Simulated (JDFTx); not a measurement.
# Si (P6_3/mmc) in JDFTx: convergence with rho ratio

Aim: find how far rho ratio must go before the results for Si settle, at PBE. This setting moves, with any that are tied to it; all else stays.

All numbers are computed with JDFTx 1.7.0 (patched build); they aren't measurements. Logs are shortened: lines on timing, memory, paths and dates and some standing lists are left out, and cuts for length are marked. The log counts tension as positive stress, the text compression.

### 1 Starting point

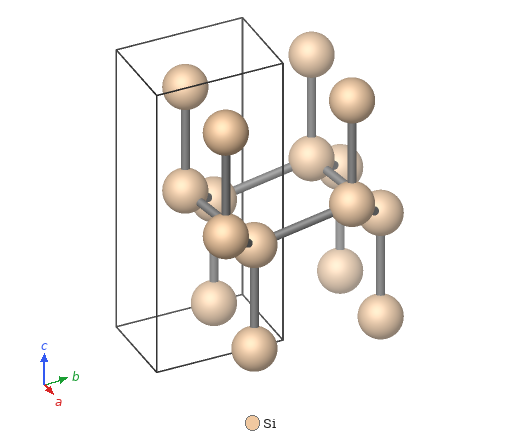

The structure, seen slightly off an axis (silicon light orange).

This isn't the form of Si at room conditions, which is diamond.

### 2 With rho ratio 4

File Si.in:

```
lattice \
    7.2401406968    -3.6200703485     0.0000000000 \
    0.0000000000     6.2701457705     0.0000000000 \
    0.0000000000     0.0000000000    11.9669212312
coords-type Lattice
ion Si     0.6666666667     0.3333333333     0.9369905000 1
ion Si     0.3333333333     0.6666666667     0.4369905000 1
ion Si     0.6666666667     0.3333333333     0.5630095000 1
ion Si     0.3333333333     0.6666666667     0.0630095000 1

ion-species pseudo/Si.upf
elec-cutoff 18
elec-ex-corr gga-PBE
kpoint-folding 8 8 4
elec-smearing Fermi 0.0018374661
elec-n-bands 14
electronic-SCF nIterations 100 energyDiffThreshold 1e-09
electronic-minimize nIterations 30 energyDiffThreshold 1e-7
forces-output-coords Cartesian

dump-name run.$VAR
dump End Ecomponents EigStats BandEigs Kpoints Forces Stress
```

Potentials or basis: PseudoDojo-SR-PBE-0.5-stringent with smoothed tails.

On the command line:

```bash
$ jdftx -c 1 -i Si.in -o Si.out
```

The program printed:

```text
*************** JDFTx 1.7.0 (patched build) ***************

Input parsed successfully to the following command list (including defaults):
[... the input with its defaults ...]

---------- Setting up symmetries ----------

Found 24 point-group symmetries of the bravais lattice
Found 24 space-group symmetries with basis
Applied RMS atom displacement 4.1801e-10 bohrs to make symmetries exact.

---------- Initializing the Grid ----------
R =
[      7.24014     -3.62007            0  ]
[            0      6.27015            0  ]
[            0            0      11.9669  ]
unit cell volume = 543.259
G =
[   0.867826    0.50104         -0  ]
[          0    1.00208          0  ]
[          0         -0   0.525046  ]
Minimum fftbox size, Smin = [  28  28  48  ]
Chosen fftbox size, S = [  28  28  48  ]

---------- Exchange Correlation functional ----------
Initalized PBE GGA exchange.
Initalized PBE GGA correlation.

---------- Setting up pseudopotentials ----------
Width of ionic core gaussian charges (only for fluid interactions / plotting) set to 0

Reading pseudopotential file 'pseudo/Si.upf':
  'Si' pseudopotential, 'PBE' functional
  Generated using ONCVPSP code by D. R. Hamann
  4 valence electrons, 2 orbitals, 6 projectors, 1001 radial grid points, with lMax = 2
    3S    l: 0   occupation:  2.0   eigenvalue: -0.397365
    3P    l: 1   occupation:  2.0   eigenvalue: -0.149981
  Core radius for overlap checks: 1.86 bohrs.

Initialized 1 species with 4 total atoms.

Folded 1 k-points by 8x8x4 to 256 k-points.

---------- Setting up k-points, bands, fillings ----------
Reduced to 30 k-points under symmetry.
Computing the number of bands and number of electrons
Calculating initial fillings.
nElectrons:  16.000000   nBands: 14   nStates: 30

----- Setting up reduced wavefunction bases (one per k-point) -----
[... 35 lines left out ...]
	FillingsUpdate:  mu: +0.243445812  nElectrons: 16.000000
SCF: Cycle:  6   F: -15.833918843597758   dF: -5.491e-07   |Residual|: 1.298e-04   |deigs|: 1.535e-04
	FillingsUpdate:  mu: +0.243468055  nElectrons: 16.000000
SCF: Cycle:  7   F: -15.833919064771596   dF: -2.212e-07   |Residual|: 5.361e-05   |deigs|: 1.323e-04
	FillingsUpdate:  mu: +0.243462354  nElectrons: 16.000000
SCF: Cycle:  8   F: -15.833919145237852   dF: -8.047e-08   |Residual|: 2.201e-05   |deigs|: 1.040e-04
	FillingsUpdate:  mu: +0.243460022  nElectrons: 16.000000
SCF: Cycle:  9   F: -15.833919182856237   dF: -3.762e-08   |Residual|: 5.012e-06   |deigs|: 1.046e-04
	FillingsUpdate:  mu: +0.243459794  nElectrons: 16.000000
SCF: Cycle: 10   F: -15.833919197203199   dF: -1.435e-08   |Residual|: 2.497e-06   |deigs|: 9.248e-05
	FillingsUpdate:  mu: +0.243459992  nElectrons: 16.000000
SCF: Cycle: 11   F: -15.833919204658235   dF: -7.455e-09   |Residual|: 4.205e-06   |deigs|: 1.276e-04
	FillingsUpdate:  mu: +0.243460203  nElectrons: 16.000000
SCF: Cycle: 12   F: -15.833919206931780   dF: -2.274e-09   |Residual|: 6.072e-06   |deigs|: 1.020e-04
	FillingsUpdate:  mu: +0.243459898  nElectrons: 16.000000
SCF: Cycle: 13   F: -15.833919208092899   dF: -1.161e-09   |Residual|: 3.748e-06   |deigs|: 1.332e-04
	FillingsUpdate:  mu: +0.243462248  nElectrons: 16.000000
SCF: Cycle: 14   F: -15.833919208383362   dF: -2.905e-10   |Residual|: 3.166e-05   |deigs|: 8.256e-05
	FillingsUpdate:  mu: +0.243460875  nElectrons: 16.000000
SCF: Cycle: 15   F: -15.833919208730595   dF: -3.472e-10   |Residual|: 1.510e-05   |deigs|: 1.156e-04
SCF: Converged (|Delta E|<1.000000e-09 for 2 iters).

Setting wave functions to eigenvectors of Hamiltonian

# Stress tensor in Cartesian coordinates [Eh/a0^3]:
[ -4.62835e-05            0            0  ]
[            0 -4.62835e-05            0  ]
[            0            0 -4.51814e-05  ]

# Ionic positions in lattice coordinates:
ion Si   0.666666666666667   0.333333333333333   0.936990500000000 1
ion Si   0.333333333333333   0.666666666666667   0.436990500000000 1
ion Si   0.666666666666667   0.333333333333333   0.563009500000000 1
ion Si   0.333333333333333   0.666666666666667   0.063009500000000 1

# Forces in Cartesian coordinates:
force Si  -0.000000000000000   0.000000000000000   0.000127601075031 1
force Si  -0.000000000000000  -0.000000000000000   0.000127601075031 1
force Si   0.000000000000000   0.000000000000000  -0.000127601075031 1
force Si   0.000000000000000   0.000000000000000  -0.000127601075031 1

# Energy components:
   Eewald =      -16.7450768357267918
       EH =        1.1213111953125980
     Eloc =       -3.5495328137837845
      Enl =        2.3034495972272335
      Exc =       -6.1779439082065677
 Exc_core =        1.0893225518930427
       KE =        6.1245572248772158
-------------------------------------
     Etot =      -15.8339129884070502
       TS =        0.0000062203235455
-------------------------------------
        F =      -15.8339192087305953

IonicMinimize: Iter:   0  F: -15.833919208730595  |grad|_K:  7.367e-05
IonicMinimize: Converged (|grad|_K<1.000000e-04).

#--- Lowdin population analysis ---
# oxidation-state Si +0.037 +0.037 +0.037 +0.037

Dumping 'run.eigStats' ...
	eMin: -0.211935 at state 0 ( [ +0.000000 +0.000000 +0.000000 ] spin 0 )
	HOMO: +0.236286 at state 0 ( [ +0.000000 +0.000000 +0.000000 ] spin 0 )
	mu  : +0.243461
	LUMO: +0.251604 at state 12 ( [ +0.000000 +0.500000 +0.000000 ] spin 0 )
	eMax: +0.475392 at state 9 ( [ +0.000000 +0.375000 +0.000000 ] spin 0 )
	HOMO-LUMO gap: +0.015317
	Optical gap  : +0.037559 at state 0 ( [ +0.000000 +0.000000 +0.000000 ] spin 0 )
Done!
```

It took 33 s on 1 thread of Arm Neoverse V2, shared host; peak memory 0.12 GiB.

What came out:

```
Free energy            : -430.8629 eV
Pressure               : 1.4 GPa
Largest force          : 0.007 eV/Å
Band gap on the k mesh : 0.42 eV, indirect (least direct gap 1.02 eV)
```

### 3 With rho ratio 5

Edit Si.in of step 2 so:

```diff
@@ -11,3 +11,3 @@
 ion-species pseudo/Si.upf
-elec-cutoff 18
+elec-cutoff 18 90
 elec-ex-corr gga-PBE
```

Potentials or basis: PseudoDojo-SR-PBE-0.5-stringent with smoothed tails.

On the command line:

```bash
$ jdftx -c 1 -i Si.in -o Si.out
```

Run time: 34 s. Hardware: 1 thread of Arm Neoverse V2, shared host; peak memory 0.12 GiB.

Results (log left out):

```
Free energy            : -430.8629 eV
Pressure               : 1.4 GPa
Largest force          : 0.007 eV/Å
Band gap on the k mesh : 0.42 eV, indirect (least direct gap 1.02 eV)
```

### 4 With rho ratio 6

Edit Si.in of step 3 so:

```diff
@@ -11,3 +11,3 @@
 ion-species pseudo/Si.upf
-elec-cutoff 18 90
+elec-cutoff 18 108
 elec-ex-corr gga-PBE
```

On the command line:

```bash
$ jdftx -c 1 -i Si.in -o Si.out
```

Run time: 35 s. Hardware: 1 thread of Arm Neoverse V2, shared host; peak memory 0.13 GiB.

The run converged. Its results:

```yaml
Free_energy: -430.8629 eV
Pressure: 1.4 GPa
Largest_force: 0.007 eV/Å
Band_gap_on_the_k_mesh: 0.42 eV, indirect (least direct gap 1.02 eV)
```

### 5 With rho ratio 8

Edit Si.in of step 4 so:

```diff
@@ -11,3 +11,3 @@
 ion-species pseudo/Si.upf
-elec-cutoff 18 108
+elec-cutoff 18 144
 elec-ex-corr gga-PBE
```

On the command line:

```bash
$ jdftx -c 1 -i Si.in -o Si.out
```

Wall time 36 s (1 thread of Arm Neoverse V2, shared host); peak memory 0.13 GiB.

The run converged. Its results:

```
Free energy            : -430.8629 eV
Pressure               : 1.4 GPa
Largest force          : 0.007 eV/Å
Band gap on the k mesh : 0.42 eV, indirect (least direct gap 1.02 eV)
```

### 6 With rho ratio 10

Edit Si.in of step 5 so:

```diff
@@ -11,3 +11,3 @@
 ion-species pseudo/Si.upf
-elec-cutoff 18 144
+elec-cutoff 18 180
 elec-ex-corr gga-PBE
```

Potentials or basis: PseudoDojo-SR-PBE-0.5-stringent with smoothed tails.

On the command line:

```bash
$ jdftx -c 1 -i Si.in -o Si.out
```

Run time: 39 s. Hardware: 1 thread of Arm Neoverse V2, shared host; peak memory 0.14 GiB.

It converged, with:

```yaml
Free_energy: -430.8629 eV
Pressure: 1.4 GPa
Largest_force: 0.007 eV/Å
Band_gap_on_the_k_mesh: 0.42 eV, indirect (least direct gap 1.02 eV)
```

### 7 Summary

```tsv
rho ratio	energy less the tightest run, at zero smearing (meV/atom)	SCF cycles	CPU time (s)	peak memory (GiB)
4	0.00	16	33	0.12
5	0.00	16	34	0.12
6	0.00	16	35	0.13
8	0.00	16	36	0.13
10	0.00	16	39	0.14
```

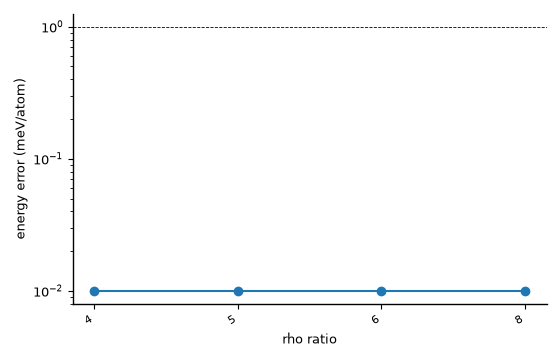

Size of the energy error against the tightest run, which is left out; errors under 0.01 meV/atom are drawn at 0.01, and the dashed line marks 1 meV/atom.

Against the tightest run, the energy stays within 1 meV/atom from 4 on. The tightest run that finished is the yardstick and may itself not be fully converged.
